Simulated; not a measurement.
**SiC: single-point calculation**

The run: single-point calculation of SiC (slab, 8 atoms in the cell). Method and program: DFT PBEsol, scalar-relativistic, plane waves, PAW, no spin polarisation.

The structure derives from an entry of the Crystallography Open Database. It belongs to a series of runs on one base structure; here: the substrate alone at its places in the stack. Figures and captions count atoms from 1; the log counts them from 0 in places.

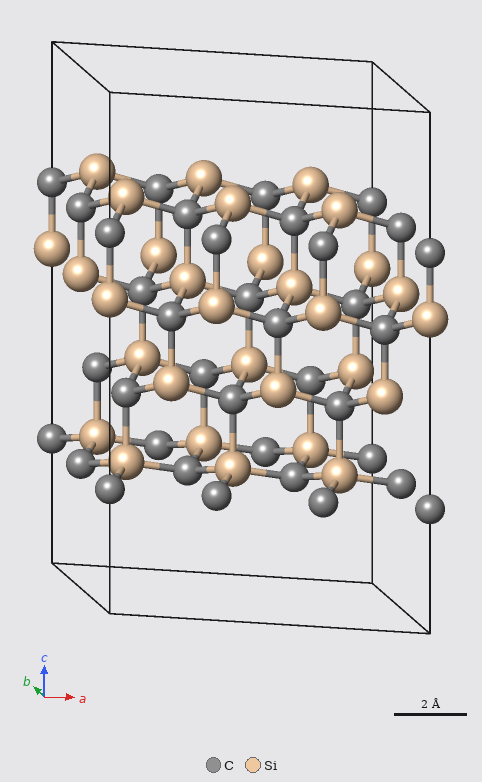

The structure as given in the input (ball-and-stick view of the 3 × 2 repeat of the cell, with the vacuum cut short, seen slightly off an axis). An atom can appear more than once, as a periodic image. Near neighbours in the periodic cell (some may lie outside the picture): C has 3 Si at 1.82 Å; Si has 4 C at 1.82 to 1.99 Å; C has 4 Si at 1.87 to 1.99 Å; Si has 3 C at 1.88 Å.

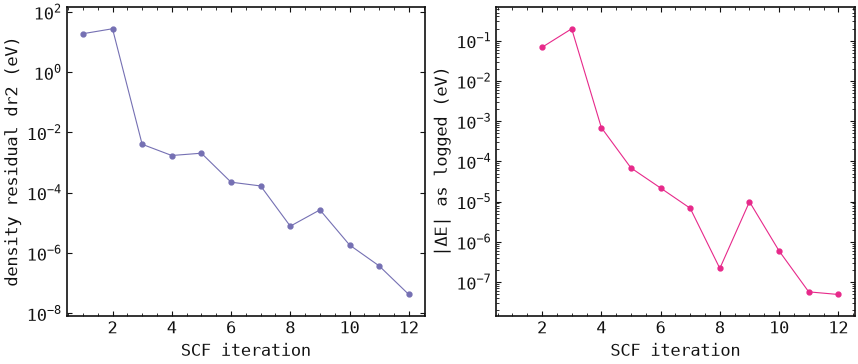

Convergence of the self-consistent field: density residual dr2 and size of the energy change against the SCF iteration. The residual comes down, with one marked jump up, by a factor of about 3, at step 9.

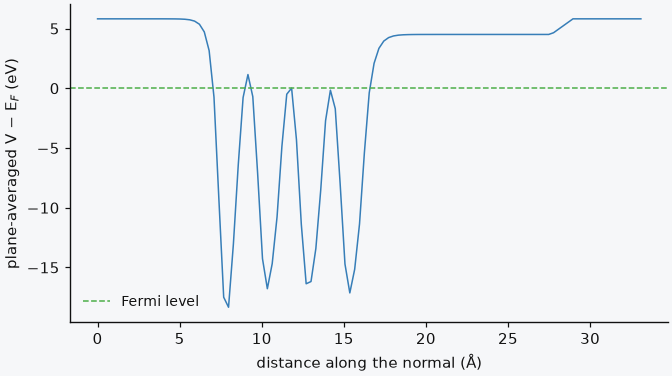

Plane average of the electrostatic potential energy of an electron across the cell, from the Fermi level. The vacuum level lies 4.51 eV above the Fermi level on the upper side and 5.81 eV on the lower.

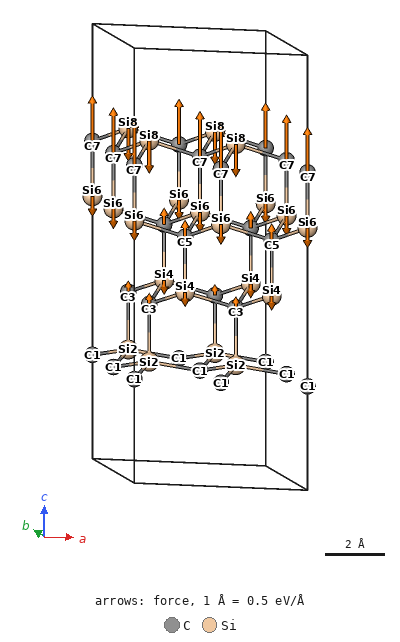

Forces on the atoms as orange arrows (ball-and-stick view of the 2 × 2 repeat of the cell, with the vacuum cut short, seen slightly off an axis; atoms are numbered from 1 in the order of the input); the smallest are left out. The largest act on C7 (0.79 eV/Å); Si8 (0.58 eV/Å); Si6 (0.36 eV/Å); C5 (0.30 eV/Å), among others. The geometry is not a stationary point of this energy.

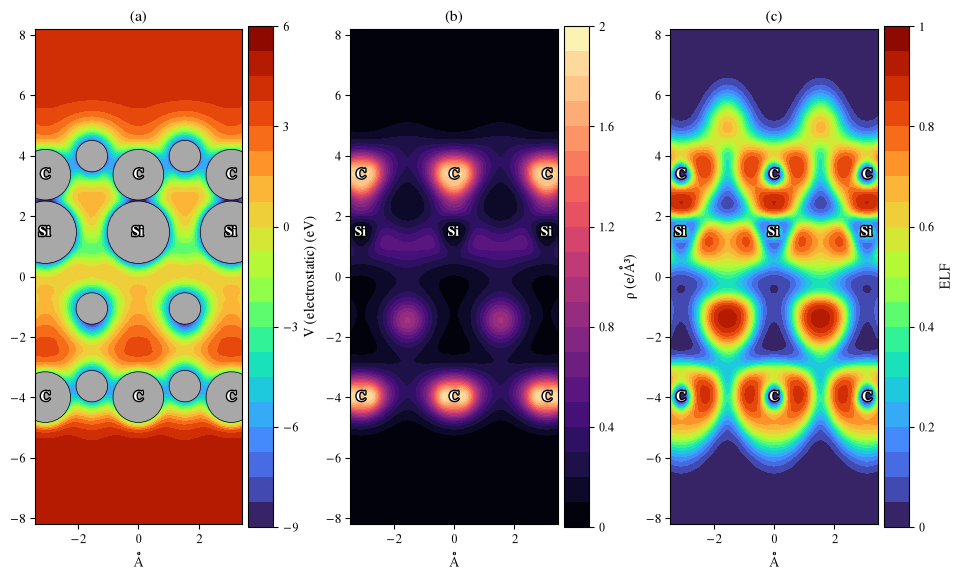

(a) electrostatic potential energy of an electron; (b) valence charge density (pseudo); (c) electron localisation function on the (100) plane of the calculation cell, a cut from vacuum to vacuum. Grey discs, where drawn, cover atomic cores. Atoms in the plane: C and Si. Si–C (1.91 Å): ρ is about 0.8 e/Å³ halfway; the ELF peaks at about 0.90 between the atoms (localised, shared-pair bonding). The density dies away to nearly zero in the vacuum. The fields are those of the smooth PAW valence density.

These pictures come from the run below.

### The input
```yaml
crystal:
  lattice:
    - [3.0806203186, 0.0, 0.0]
    - [-1.5403101593, 2.6678954553, 0.0]
    - [0.0, 0.0, 33.2408418044]
  atoms:
    - { symbol: C, position: [0.0, 0.0, 0.231128109] }
    - { symbol: Si, position: [0.3333333333, 0.6666666667, 0.2420760943] }
    - { symbol: C, position: [0.3333333333, 0.6666666667, 0.3018798129] }
    - { symbol: Si, position: [0.6666666667, 0.3333333333, 0.3194126464] }
    - { symbol: C, position: [0.6666666667, 0.3333333333, 0.3769603768] }
    - { symbol: Si, position: [0.0, 0.0, 0.395318017] }
    - { symbol: C, position: [0.0, 0.0, 0.4526543736] }
    - { symbol: Si, position: [0.3333333333, 0.6666666667, 0.4711522558] }
basis:
  ecutwfc: 420
kpoints:
  mp_grid: { grid: [12, 12, 1] }
hamiltonian:
  xc: pbesol
scf:
  occupations: { method: gaussian, width: 0.1 }
output:
  forces: true
  stress: true
  eigenvalues: true
  write_density: true
  write_potential: true
  elf: true
  volumetric_format: npy
efield:
  axis: 3
  dipole_correction: true
  ramp_width: 0.04
```

Launched with:
```bash
dft run input.yaml --threads 4 --pin off --max-ram 10240MiB --backend cpu --events-out ev --progress --plain --runs-dir out
```

### The program's output
```
Engine: dft, x86_64-unknown-linux-gnu
Pseudopotentials: kind: paw
Pseudopotential: C, paw, valence charge 4, recommended cutoff 420 eV (normal), C.paw
Pseudopotential: Si, paw, valence charge 4, recommended cutoff 420 eV (normal), Si.paw
Functional definition: PBEsol
  exchange = pbesol_x
  correlation = pbesol_c
Crystal: 8 atoms, lattice volume = 273.199 Å³
Basis set: ecut = 420 eV, 5307 PW (Γ), exchange–correlation on 48×48×450 points (8 copies of the dense FFT grid, shifted against one another)
Bands: 24, of which v1, the nominal top of the filled ones, is band 16 counted from 1 (15 counted from 0)
Symmetry: 6 space group operations
Space group: P3m1 (ITA 156), of the structure as read, at distance tolerance 6.5e-5 Å
k-points: 19 of 144 (time reversal used)
Non-local potential: C, projectors of the file, l = 0: 2, l = 1: 2, l = 2: 1
Non-local potential: Si, projectors of the file, l = 0: 2, l = 1: 2, l = 2: 2
PAW form: soft (Blöchl's): semilocal exchange-correlation on the pseudo side does not see the compensation charge
PAW frozen core: C, regenerated for the run's functional, and the local potential with it (the file was generated under x = pbe(κ = 0.804, μ = 0.2195149727645171), c = pbe(β = 0.06672455060314922))
PAW frozen core: Si, regenerated for the run's functional, and the local potential with it (the file was generated under x = pbe(κ = 0.804, μ = 0.2195149727645171), c = pbe(β = 0.06672455060314922))
PAW one-centre angular grid: C, 110 points (default); XC on 64 Gauss nodes
PAW one-centre angular grid: Si, 110 points (default); XC on 64 Gauss nodes
Initial density: superposition of atomic densities (neutral atoms: chi_scale 0, normalization atom), corrected by the library's trained network
Initial wavefunctions: pseudopotential atomic-orbital guess
Functional: x = pbesol(κ = 0.804, μ = 0.12345679012345678), c = pbesol(β = 0.046)
SCF iter   1: F=—  HF=-3470.885414 eV  |F-HF|=—  |Δ(HF+E_count)|=         —  Δρ=1.64e-2  dr2=1.89e1  ethr=1.77e-3  p=0.104 e·Å  D=6.89e-2 V/Å  ΔV_dip=-2.29 eV  dr2_dipole=7.63e0  V_vac-E_F(+/−)=4.40/6.69 eV  ⟨swp⟩=9.5  Hψ=3465  notcnv=0  defer=24
efield: sawtooth ramp at fractional position 0.8311 (placed from the atoms, in the widest stretch of the axis that holds none; the zero of the levels goes with the place), width 0.0400; the density the first Hamiltonian is built on has a dipole p = 0.104 e·Å; the dipole correction subtracts the counter field D = 6.89e-2 V/Å, which shifts the + side's vacuum level by -2.29 eV against the − side's; the planar-averaged density in the ramp window peaks in size at 6.9e-7 e/Å³
preconditioner: auto → LDOS  [metal: Δε(μ)=0.083 eV  Ē_g=10.832 eV  σ=0.100 eV  W_gap=0.41  n_scr=20 (ndim 8)  ℏωp=12.7 eV  f_vac=0.633  D(μ)=3.96/eV (n_scr^D=16)  β→1.0]
SCF iter   2: F=—  HF=-3470.953957 eV  |F-HF|=—  |Δ(HF+E_count)|=   6.85e-2  Δρ=1.88e-2  dr2=2.76e1  ethr=1.77e-3  p=0.049 e·Å  D=3.22e-2 V/Å  ΔV_dip=-1.07 eV  dr2_dipole=1.05e1  V_vac-E_F(+/−)=4.75/5.82 eV  ⟨swp⟩=3.8  Hψ=990  notcnv=0  defer=42
SCF iter   3: F=—  HF=-3470.756008 eV  |F-HF|=—  |Δ(HF+E_count)|=   1.98e-1  Δρ=1.09e-3  dr2=4.05e-3  ethr=1.77e-3  p=0.063 e·Å  D=4.15e-2 V/Å  ΔV_dip=-1.38 eV  dr2_dipole=1.94e-5  V_vac-E_F(+/−)=4.61/5.99 eV  ⟨swp⟩=2.1  Hψ=488  notcnv=0  defer=42
SCF iter   4: F=—  HF=-3470.756702 eV  |F-HF|=—  |Δ(HF+E_count)|=   6.94e-4  Δρ=4.39e-4  dr2=1.72e-3  ethr=1.27e-5  p=0.061 e·Å  D=4.03e-2 V/Å  ΔV_dip=-1.34 eV  dr2_dipole=2.92e-4  V_vac-E_F(+/−)=4.59/5.93 eV  ⟨swp⟩=2.1  Hψ=960  notcnv=0  defer=44
SCF iter   5: F=—  HF=-3470.756633 eV  |F-HF|=—  |Δ(HF+E_count)|=   6.89e-5  Δρ=2.52e-4  dr2=2.05e-3  ethr=5.39e-6  p=0.059 e·Å  D=3.92e-2 V/Å  ΔV_dip=-1.30 eV  dr2_dipole=6.87e-4  V_vac-E_F(+/−)=4.55/5.85 eV  ⟨swp⟩=2.7  Hψ=723  notcnv=0  defer=44
SCF iter   6: F=—  HF=-3470.756655 eV  |F-HF|=—  |Δ(HF+E_count)|=   2.18e-5  Δρ=1.26e-4  dr2=2.24e-4  ethr=5.39e-6  p=0.059 e·Å  D=3.93e-2 V/Å  ΔV_dip=-1.31 eV  dr2_dipole=6.50e-5  V_vac-E_F(+/−)=4.53/5.84 eV  ⟨swp⟩=1.0  Hψ=411  notcnv=0  defer=44
SCF iter   7: F=—  HF=-3470.756648 eV  |F-HF|=—  |Δ(HF+E_count)|=   6.84e-6  Δρ=7.97e-5  dr2=1.68e-4  ethr=7.02e-7  p=0.059 e·Å  D=3.93e-2 V/Å  ΔV_dip=-1.31 eV  dr2_dipole=6.33e-5  V_vac-E_F(+/−)=4.52/5.82 eV  ⟨swp⟩=1.4  Hψ=425  notcnv=0  defer=44
SCF iter   8: F=—  HF=-3470.756649 eV  |F-HF|=—  |Δ(HF+E_count)|=   2.19e-7  Δρ=2.74e-5  dr2=7.77e-6  ethr=5.26e-7  p=0.059 e·Å  D=3.94e-2 V/Å  ΔV_dip=-1.31 eV  dr2_dipole=7.24e-7  V_vac-E_F(+/−)=4.51/5.82 eV  ⟨swp⟩=1.1  Hψ=412  notcnv=0  defer=44
SCF iter   9: F=—  HF=-3470.756658 eV  |F-HF|=—  |Δ(HF+E_count)|=   9.93e-6  Δρ=2.85e-5  dr2=2.70e-5  ethr=2.43e-8  p=0.059 e·Å  D=3.94e-2 V/Å  ΔV_dip=-1.31 eV  dr2_dipole=1.00e-5  V_vac-E_F(+/−)=4.51/5.81 eV  ⟨swp⟩=2.1  Hψ=715  notcnv=0  defer=44
SCF iter  10: F=—  HF=-3470.756659 eV  |F-HF|=—  |Δ(HF+E_count)|=   5.95e-7  Δρ=9.44e-6  dr2=1.85e-6  ethr=2.43e-8  p=0.060 e·Å  D=3.94e-2 V/Å  ΔV_dip=-1.31 eV  dr2_dipole=4.94e-7  V_vac-E_F(+/−)=4.50/5.82 eV  ⟨swp⟩=1.0  Hψ=411  notcnv=0  defer=44
SCF iter  11: F=—  HF=-3470.756659 eV  |F-HF|=—  |Δ(HF+E_count)|=   5.72e-8  Δρ=3.39e-6  dr2=3.73e-7  ethr=5.79e-9  p=0.060 e·Å  D=3.94e-2 V/Å  ΔV_dip=-1.31 eV  dr2_dipole=1.22e-7  V_vac-E_F(+/−)=4.50/5.82 eV  ⟨swp⟩=1.7  Hψ=450  notcnv=0  defer=44
SCF iter  12: F=-3470.756659 eV  HF=-3470.756659 eV  |F-HF|=1.32e-8  |Δ(HF+E_count)|=   4.92e-8  Δρ=2.22e-6  dr2=4.21e-8  ethr=3.13e-10  p=0.060 e·Å  D=3.94e-2 V/Å  ΔV_dip=-1.31 eV  dr2_dipole=5.79e-9  V_vac-E_F(+/−)=4.50/5.82 eV  ⟨swp⟩=23.8  Hψ=4427  notcnv=0
SCF 1 converged in 12 iterations: F = -3470.756659 eV  dr2 = 4.21e-8
  greatest PAW one-centre occupation: 0.665 electrons in one spin orbital (limit 2), on the C atom at site 0 (counted from 0), in its partial waves of l = 0
WARN: The output density's exchange-correlation potential varies sharply where the density is thin. Do not read a vacuum level from v_tot or v_xc, or from such a field of the output density. On a cell that repeats whose density bears no net charge and no dipole along the vacuum's axis use v_es (v_loc + v_h of the components); under efield.dipole_correction with no amplitude use v_es + v_field, which holds any external_charges[].barrier, or the levels of the report's work_function block, which leave it out; under a non-zero efield.amplitude the vacuum is tilted and has no level; on a cell that repeats and bears such a dipole with no correction it is tilted too, and efield.dipole_correction with no amplitude gives each side of its ramp a level where efield: is served; in a cell that repeats whose density bears a net charge (total_charge, or a fill off its count) it is curved and has none; of a slab under crystal.periodic whose density bears no net charge use v_es, which has a level on each side, short of where the two are joined; of another it falls or rises all the way out and has none; of a slab beside external_charges read slab_vacuum_level instead, which it has where they leave it neutral. The grid or the basis barely resolves most such structure, and the values can differ between equally converged runs; as a rule a tighter scf.convergence.dr2_threshold does not remove it. Where the density itself ripples (under the LDA too) a higher basis.ecutwfc lessens it. The files hold the spikes' plane waves up to the density's cutoff. Files: v_tot_of_output_density and the like, and their columns of v_z.tsv (output.write_potential); v_xc_of_output_density and the like, and their columns of v_comp_z.tsv (output.write_potential_components). Measured: with its Gaussian average of σ = 0.25 Å subtracted twice, the exchange-correlation potential is over 0.1 eV at 16 of the grid points where the equally averaged density (valence and model cores) is under 1e-3 e/Å³, and 0.160 eV at the most among them, at an averaged density of 8.3e-8 e/Å³. The input density's (outcome.potential() and, of a run that writes arrays, v_tot and v_xc) is over 0.1 eV, so measured, at 5 points of its own thin density, 0.122 eV at the most. See output.write_potential in the manual, Limitations
SCF converged after 12 iterations
Free energy (F): -3470.756659 eV
Harris-Foulkes:  -3470.756659 eV  (|F-HF|=1.32e-8)
Internal energy: -3470.718499 eV  (E = F + TS)
E sigma→0 (E₀):  -3470.737579 eV
Entropy (-TS):   -0.038160 eV (-4.770 meV/atom)
Fermi energy:    -0.501575 eV
Dipole field:    D = 0.039338 V/Å  (p = 0.059392 e·Å, saw-weighted, corrected)
Work function:   Φ+ = 4.5064 eV   Φ− = 5.8140 eV
Levels:          The Fermi level and band energies are counted from a zero that moves with the ramp; work functions are not
--- Per-component energies (eV) ---
  E_band       = -223.033864
  E_kinetic    = 534.444820
  E_local      = -31311.576040  (includes V_loc(G=0)·N_el)
  E_nonlocal   = 209.886823
  E_hartree    = 15406.202507
  E_xc         = -415.027498
  E_vxc        = -431.893705  (∫ρ·V_xc dr)
  E_paw        = -2376.744728  (= ΣΔE_a)
  E_vpaw       = -36.422842  (= ΣTr[D̂ρ^β])
  E_aug_tail   = 0.000053  (compensation charges beyond the density's cutoff)
  E_efield     = 0.001168  (sawtooth field / dipole correction)
  E_vefield    = 0.099308  (∫n·V_field dr)
  E_ewald      = 14481.883753
  E_core_change = 0.210645  (= ΣΔE_core)
  E_smearing   = -0.038160  (= −TS)
  E_closure    = 0.000000  (closes the sum)
  Σ components = -3470.756659   (vs F -3470.756659, Δ=0.00e0)
--- Forces (eV/Å), atoms counted from 1 ---
  atom   1  C      0.00000000    -0.00000000    -0.04475433
  atom   2  Si     0.00000000     0.00000000    -0.04711698
  atom   3  C      0.00000000    -0.00000000     0.19642383
  atom   4  Si     0.00000000     0.00000000    -0.25933646
  atom   5  C      0.00000000    -0.00000000     0.29762563
  atom   6  Si     0.00000000     0.00000000    -0.36030176
  atom   7  C      0.00000000    -0.00000000     0.79331802
  atom   8  Si     0.00000000     0.00000000    -0.57588261
  max |Σ_I F_I| component: 2.47e-5 eV/Å
--- Stress (GPa, compression-positive) ---
        0.858453       0.000000      -0.000000
        0.000000       0.858453       0.000000
       -0.000000       0.000000       0.238667
  P = ⅓ Tr σ = 0.6519 GPa (6.519 kbar)
--- Band table (eV; the first three rows and the last of 19) ---
  k-point 0: bands = ["-16.6613", "-15.7609", "-14.6888", "-13.2643", "-8.9991", "-6.6018", "-4.0378", "-2.6571", "-2.6571", "-2.1618", "-2.1618", "-1.7576", "-1.7576", "-1.2143", "-1.2143", "-1.0862", "-0.2015", "3.7427", "3.9425", "4.4077", "4.5441", "4.9077", "5.1640", "5.3239"]
  k-point 1: bands = ["-16.5415", "-15.6430", "-14.5751", "-13.1540", "-8.8982", "-6.5217", "-4.0300", "-3.2540", "-2.8593", "-2.7182", "-2.3532", "-2.3276", "-1.8929", "-1.7000", "-1.2881", "-0.9027", "-0.1815", "3.8854", "4.1648", "4.5651", "4.7484", "5.0364", "5.3543", "5.4262"]
  k-point 2: bands = ["-16.1853", "-15.2928", "-14.2387", "-12.8293", "-8.6133", "-6.3451", "-4.7283", "-4.3073", "-3.6700", "-3.4752", "-3.3190", "-2.7343", "-2.7250", "-2.2274", "-1.5205", "-0.6962", "-0.2211", "3.4410", "4.1464", "4.3130", "4.9344", "5.1365", "5.3627", "5.7479"]
  k-point 18: bands = ["-12.5861", "-12.2232", "-11.6903", "-10.6664", "-9.0729", "-8.7453", "-8.4239", "-7.7167", "-7.1758", "-6.5504", "-6.3554", "-5.8823", "-4.5417", "-3.8863", "-3.1247", "-0.5914", "-0.5216", "2.7520", "3.3337", "3.9772", "4.4691", "6.0569", "6.1179", "7.5583"]
```

### Results in brief

| quantity | value |
| --- | --- |
| outcome | converged |
| electrons treated | 32 |
| free energy | −3470.7567 eV |
| work function, top face | 4.51 eV |
| work function, bottom face | 5.81 eV |
| Fermi energy | −0.502 eV |
| gap on the k-point mesh | none (metallic) |
| work function (upper face) | 4.51 eV |
| largest force (length of the vector) | 0.793 eV/Å |
| hardware | 4 threads of Intel Xeon @ 2.50GHz (Skylake/Cascade Lake), 32 GiB of memory available, shared host |
| wall time | 5.4 s (CPU time 20 s) |
| peak memory | 0.65 GiB |

### Notes

The program warns: the exchange-correlation potential is rough where the density is thin.
